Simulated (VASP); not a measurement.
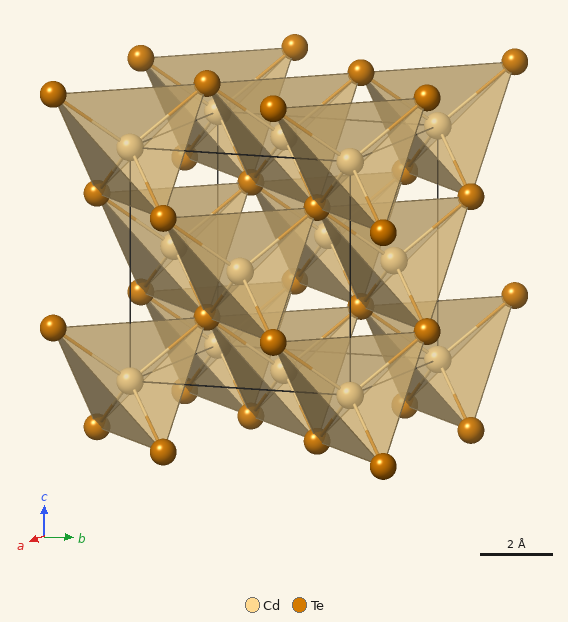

Fig. 1: The structure (polyhedral view of the cell 4 times as large as that of the calculation, set on its symmetry axes, seen slightly off an axis; polyhedra are completed across the faces of the cell).

# Electronic-structure run of CdTe (part 1 of 2)

The run: band-structure run of CdTe (F-43m, 2 atoms in the cell). Method and program: Kohn-Sham DFT of a periodic cell, PBE, VASP PAW PBE potentials, recommended, no spin polarisation (VASP 6.6.1).

The structure derives from an entry of the Crystallography Open Database.

OSZICAR
```
N       E                     dE             d eps       ncg     rms          rms(c)
DAV:   1     0.101523225030E+03    0.10152E+03   -0.81602E+03   928   0.962E+02
DAV:   2    -0.139044012974E+01   -0.10291E+03   -0.97994E+02  1112   0.236E+02
DAV:   3    -0.501293727030E+01   -0.36225E+01   -0.36171E+01  1208   0.459E+01
DAV:   4    -0.504687482759E+01   -0.33938E-01   -0.33937E-01  1352   0.388E+00
DAV:   5    -0.504695552562E+01   -0.80698E-04   -0.80698E-04  1224   0.184E-01    0.492E+00
RMM:   6    -0.482754925530E+01    0.21941E+00   -0.34455E-01   928   0.394E+00    0.389E+00
RMM:   7    -0.481122218415E+01    0.16327E-01   -0.69587E-02   945   0.138E+00    0.161E+00
RMM:   8    -0.481175224141E+01   -0.53006E-03   -0.54598E-03  1015   0.753E-01    0.329E-01
RMM:   9    -0.481203445663E+01   -0.28222E-03   -0.10077E-03  1020   0.254E-01    0.645E-02
RMM:  10    -0.481210069057E+01   -0.66234E-04   -0.20827E-04  1065   0.102E-01    0.233E-02
RMM:  11    -0.481210725322E+01   -0.65627E-05   -0.36378E-05  1054   0.440E-02    0.168E-02
RMM:  12    -0.481210830376E+01   -0.10505E-05   -0.71745E-06  1084   0.229E-02    0.551E-03
RMM:  13    -0.481210824924E+01    0.54524E-07   -0.17185E-06   813   0.105E-02
   1 F= -.48121082E+01 E0= -.48121082E+01  d E =-.904251E-20
       N       E                     dE             ncg
DAV:   1     0.722157330923E+03   -0.11695E+05      936
DAV:   2    -0.219461200284E+04   -0.29168E+04     1128
DAV:   3    -0.229756628900E+04   -0.10295E+03     1168
DAV:   4    -0.229849948188E+04   -0.93319E+00     1432
DAV:   5    -0.229850168494E+04   -0.22031E-02     1232
DAV:   6    -0.229850172967E+04   -0.44730E-04     1400
DAV:   7    -0.229850173010E+04   -0.43154E-06     1024
       N       E                     dE             ncg
DAV:   1     0.613831916363E+03   -0.13293E+05      936
DAV:   2    -0.222853574268E+04   -0.28424E+04     1120
DAV:   3    -0.232931772573E+04   -0.10078E+03     1136
DAV:   4    -0.233028275124E+04   -0.96503E+00     1464
DAV:   5    -0.233028469712E+04   -0.19459E-02     1216
DAV:   6    -0.233028473922E+04   -0.42109E-04     1432
DAV:   7    -0.233028473948E+04   -0.25393E-06     1000
       N       E                     dE             ncg
DAV:   1     0.926713305675E+03   -0.87333E+04      928
DAV:   2    -0.210686553999E+04   -0.30336E+04     1128
DAV:   3    -0.222066239715E+04   -0.11380E+03     1104
DAV:   4    -0.222169633791E+04   -0.10339E+01     1288
DAV:   5    -0.222170099559E+04   -0.46577E-02     1160
DAV:   6    -0.222170111983E+04   -0.12425E-03     1312
DAV:   7    -0.222170112270E+04   -0.28631E-05      928
DAV:   8    -0.222170112284E+04   -0.13898E-06      744
       N       E                     dE             ncg
DAV:   1     0.602849038036E+03   -0.15075E+05      936
DAV:   2    -0.227580821267E+04   -0.28787E+04     1176
DAV:   3    -0.237832405734E+04   -0.10252E+03     1152
DAV:   4    -0.237923667374E+04   -0.91262E+00     1496
DAV:   5    -0.237923825217E+04   -0.15784E-02     1224
DAV:   6    -0.237923828170E+04   -0.29526E-04     1472
DAV:   7    -0.237923828183E+04   -0.13222E-06      952
       N       E                     dE             ncg
DAV:   1     0.661547981963E+03   -0.14669E+05      928
DAV:   2    -0.223950490051E+04   -0.29011E+04     1144
DAV:   3    -0.234046428946E+04   -0.10096E+03     1168
DAV:   4    -0.234138550914E+04   -0.92122E+00     1440
DAV:   5    -0.234138725357E+04   -0.17444E-02     1232
DAV:   6    -0.234138728580E+04   -0.32232E-04     1408
DAV:   7    -0.234138728602E+04   -0.21773E-06      960
       N       E                     dE             ncg
DAV:   1     0.828040795126E+04   -0.67341E+04      448
DAV:   2     0.687342563708E+04   -0.14070E+04      544
DAV:   3     0.682482627596E+04   -0.48599E+02      520
DAV:   4     0.682437365953E+04   -0.45262E+00      760
DAV:   5     0.682437286413E+04   -0.79541E-03      552
DAV:   6     0.682437284737E+04   -0.16758E-04      728
DAV:   7     0.682437284726E+04   -0.10991E-06      464
```

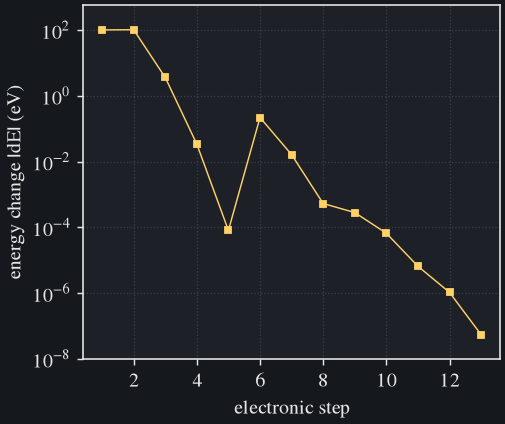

Fig. 2: Convergence of the self-consistent field: energy change |dE| against the electronic step. It takes 13 electronic steps. The density is held fixed in the first few steps, and dE rises again when its update begins.

Parts of OUTCAR
```
SYSTEM = CdTe
   EDIFF = 1E-6
   ENCUT = 520
   GGA = PE
   ISIF = 2
   ISMEAR = 0
   LASPH = .TRUE.
   LREAL = .FALSE.
   NELM = 80
   PREC = Accurate

 ion  position               nearest neighbor table
   1  0.000  0.000  0.000-   2 2.87   2 2.87   2 2.87   2 2.87
   2  0.250  0.250  0.250-   1 2.87   1 2.87   1 2.87   1 2.87

  LATTYP: Found a face centered cubic cell.
 ALAT       =     6.6222818682

  Lattice vectors:

 A1 = (   0.0000000000,   3.3111409341,   3.3111409341)
 A2 = (   3.3111409341,   0.0000000000,   3.3111409341)
 A3 = (   3.3111409341,   3.3111409341,   0.0000000000)

Analysis of symmetry for initial positions (statically):
=====================================================================
 Subroutine PRICEL returns:
 Original cell was already a primitive cell.

 Routine SETGRP: Setting up the symmetry group for a
 face centered cubic supercell.

 Subroutine GETGRP returns: Found 24 space group operations
 (whereof 24 operations were pure point group operations)
 out of a pool of 48 trial point group operations.

The static configuration has the point symmetry T_d .

Analysis of symmetry for dynamics (positions and initial velocities):
=====================================================================
 Subroutine PRICEL returns:
 Original cell was already a primitive cell.

 Routine SETGRP: Setting up the symmetry group for a
 face centered cubic supercell.

 Subroutine GETGRP returns: Found 24 space group operations
 (whereof 24 operations were pure point group operations)
 out of a pool of 48 trial point group operations.

The dynamic configuration has the point symmetry T_d .

 Subroutine INISYM returns: Found 24 space group operations
 (whereof 24 operations are pure point group operations),
 and found     1 'primitive' translations

----------------------------------------------------------------------------------------

                                     Primitive cell

  volume of cell :      72.6044

  direct lattice vectors                    reciprocal lattice vectors
     0.000000000  3.311140934  3.311140934    -0.151005351  0.151005351  0.151005351
     3.311140934  0.000000000  3.311140934     0.151005351 -0.151005351  0.151005351
     3.311140934  3.311140934  0.000000000     0.151005351  0.151005351 -0.151005351

  length of vectors
     4.682660416  4.682660416  4.682660416     0.261548941  0.261548941  0.261548941

  position of ions in fractional coordinates (direct lattice)
     0.000000000  0.000000000  0.000000000
     0.250000000  0.250000000  0.250000000

  ion indices of the primitive-cell ions
   primitive index   ion index
                 1           1
                 2           2

----------------------------------------------------------------------------------------

 KPOINTS: k-points

Automatic generation of k-mesh.
 Grid dimensions read from file:
 generate k-points for:    8    8    8

 Generating k-lattice:

  Cartesian coordinates                     Fractional coordinates (reciprocal lattice)
    -0.018875669  0.018875669  0.018875669     0.125000000  0.000000000  0.000000000
     0.018875669 -0.018875669  0.018875669     0.000000000  0.125000000  0.000000000
     0.018875669  0.018875669 -0.018875669     0.000000000  0.000000000  0.125000000

  Length of vectors
     0.032693618  0.032693618  0.032693618

  Shift w.r.t. Gamma in fractional coordinates (k-lattice)
     0.000000000  0.000000000  0.000000000

 Subroutine IBZKPT returns following result:
 ===========================================

 Found     29 irreducible k-points:

 Following reciprocal coordinates:
            Coordinates               Weight
  0.000000  0.000000  0.000000      1.000000
  0.125000  0.000000  0.000000      8.000000
  0.250000  0.000000  0.000000      8.000000
  0.375000  0.000000  0.000000      8.000000
  0.500000  0.000000  0.000000      4.000000
  0.125000  0.125000  0.000000      6.000000
  0.250000  0.125000  0.000000     24.000000
  0.375000  0.125000  0.000000     24.000000
  0.500000  0.125000  0.000000     24.000000
 -0.375000  0.125000  0.000000     24.000000
 -0.250000  0.125000  0.000000     24.000000
 -0.125000  0.125000  0.000000     12.000000
  0.250000  0.250000  0.000000      6.000000
  0.375000  0.250000  0.000000     24.000000
  0.500000  0.250000  0.000000     24.000000
 -0.375000  0.250000  0.000000     24.000000
 -0.250000  0.250000  0.000000     12.000000
  0.375000  0.375000  0.000000      6.000000
  0.500000  0.375000  0.000000     24.000000
 -0.375000  0.375000  0.000000     12.000000
  0.500000  0.500000  0.000000      3.000000
  0.375000  0.250000  0.125000     24.000000
  0.500000  0.250000  0.125000     48.000000
 -0.375000  0.250000  0.125000     24.000000
 [... further k-points ...]
   k-points           NKPTS =     29   k-points in BZ     NKDIM =     29   number of bands    NBANDS=     16
   number of dos      NEDOS =    301   number of ions     NIONS =      2
   total plane-waves  NPLWV =  46656
   dimension x,y,z NGX =    36 NGY =   36 NGZ =   36
   dimension x,y,z NGXF=    72 NGYF=   72 NGZF=   72
   ions per type =               1   1
   NGX,Y,Z   is equivalent  to a cutoff of  12.78, 12.78, 12.78 a.u.
   NGXF,Y,Z  is equivalent  to a cutoff of  25.56, 25.56, 25.56 a.u.
 SYSTEM =  CdTe
   PREC   = accura    normal or accurate (medium, high low for compatibility)
   ISTART =      0    job   : 0-new  1-cont  2-samecut
   ICHARG =      2    charge: 1-file 2-atom 10-const
   ISPIN  =      1    spin polarized calculation?
   LNONCOLLINEAR =      F non collinear calculations
   LSORBIT =      F    spin-orbit coupling
   LASPH  =      T    aspherical Exc in radial PAW
   ENCUT  =  520.0 eV  38.22 Ry    6.18 a.u.   8.71  8.71  8.71*2*pi/ulx,y,z
   NELM   =     80;   NELMIN=  2; NELMDL= -5     # of ELM steps
   EDIFF  = 0.1E-05   stopping-criterion for ELM
   LREAL  =      F    real-space projection
   EDIFFG = 0.1E-04   stopping-criterion for IOM
   NSW    =      0    number of steps for IOM
   IBRION =     -1    ionic relax: 0-MD 1-quasi-New 2-CG
   NFREE  =      0    steps in history (QN), initial steepest desc. (CG)
   ISIF   =      2    stress and relaxation
   ISYM   =      2    0-nonsym 1-usesym 2-fastsym
   POTIM  = 0.5000    time-step for ionic-motion
   TEBEG  =    0.0;   TEEND  =   0.0 temperature during run
   PSTRESS=    0.0 pullay stress
   NELECT =      18.0000    total number of electrons
   NUPDOWN=      -1.0000    fix difference up-down
   EMIN   =  10.00;   EMAX   =-10.00  energy-range for DOS
   EFERMI =   0.00;   METHOD = LEGACY
   ISMEAR =     0;   SIGMA  =   0.03  broadening in eV -4-tet -1-fermi 0-gaus
   EFERMI_NEDOS =   21; number of points for ismear=-14 and -15
   IALGO  =     68    algorithm
   IMIX   =      4    mixing-type and parameters
     AMIX     =   0.40;   BMIX     =  1.00
     AMIX_MAG =   1.60;   BMIX_MAG =  1.00
  volume/ion in A,a.u.               =      36.30       244.98
  Fermi-wavevector in a.u.,A,eV,Ry     =   1.028438  1.943466 14.390667  1.057684
  Thomas-Fermi vector in A             =   2.162434
   LORBIT       =      0    0 simple, 1 ext, 2 COOP (PROOUT), +10 PAW based schemes
   GGA     = PE    functional components
   LHFCALC =     F    Hartree Fock is set to
   AEXX    =    0.0000 exact exchange contribution
   IVDW    =     0    specifies the selected vdW correction
   LEPSILON=     F    determine dielectric tensor
   LRPA    =     F    only Hartree local field effects (RPA)
 non-spin polarized calculation
 RMM-DIIS sequential band-by-band and
 Gauss-broadening in eV      SIGMA  =   0.03
  energy-cutoff  :      520.00
  volume of cell :       72.60
 maximum number of plane-waves:      1972
   NGX = 17   NGY = 17   NGZ = 17

 number of electron      18.0000006 magnetization

 Free energy of the ion-electron system (eV)
  ---------------------------------------------------
  ext. energy  EPLUGINS =         0.00000000
  ---------------------------------------------------
  free energy    TOTEN  =        -4.81210825 eV

  energy without entropy =       -4.81210825  energy(sigma->0) =       -4.81210825

 the core state eigenenergies are
   1-  1s -26514.0224  2s  -3931.1863  2p  -3526.4418  3s   -728.0552  3p   -595.3445
       3d   -387.7954  4s   -100.2312  4p    -61.2883
   2-  1s -31613.4409  2s  -4841.0130  2p  -4344.4100  3s   -957.2148  3p   -795.8727
       3d   -552.1245  4s   -156.6950  4p   -106.7306  4d    -34.0428

 E-fermi :   1.9643     XC(G=0):  -8.3009     alpha+bet : -6.9631

 val. band max:        1.7819954711   @ k =   0.0000   0.0000   0.0000
 cond. band min:       2.3591167550   @ k =   0.0000   0.0000   0.0000
 fundamental gap:      0.5771212838
 Fermi energy:         1.9643147650

 k-point     1 :       0.0000    0.0000    0.0000
  band No.  band energies     occupation
      1      -9.0424      2.00000
      2      -6.3030      2.00000
      3      -6.3030      2.00000
      4      -6.3030      2.00000
      5      -6.0875      2.00000
      6      -6.0875      2.00000
      7       1.7820      2.00000
      8       1.7820      2.00000
      9       1.7820      2.00000
     10       2.3591      0.00000
     11       6.4219      0.00000
     12       6.4219      0.00000
     13       6.4219      0.00000
     14       9.1549      0.00000
     15      11.0251      0.00000
     16      11.0251      0.00000
```

Cost: the PBE band structure behind this (2 atoms in its input) took 2.1 min (wall time) on one MPI rank of Intel Xeon Platinum 8375C (Ice Lake). Launch command: `mpirun -np 1 vasp_std > vasp.out`. The host was shared, so the time is rough.
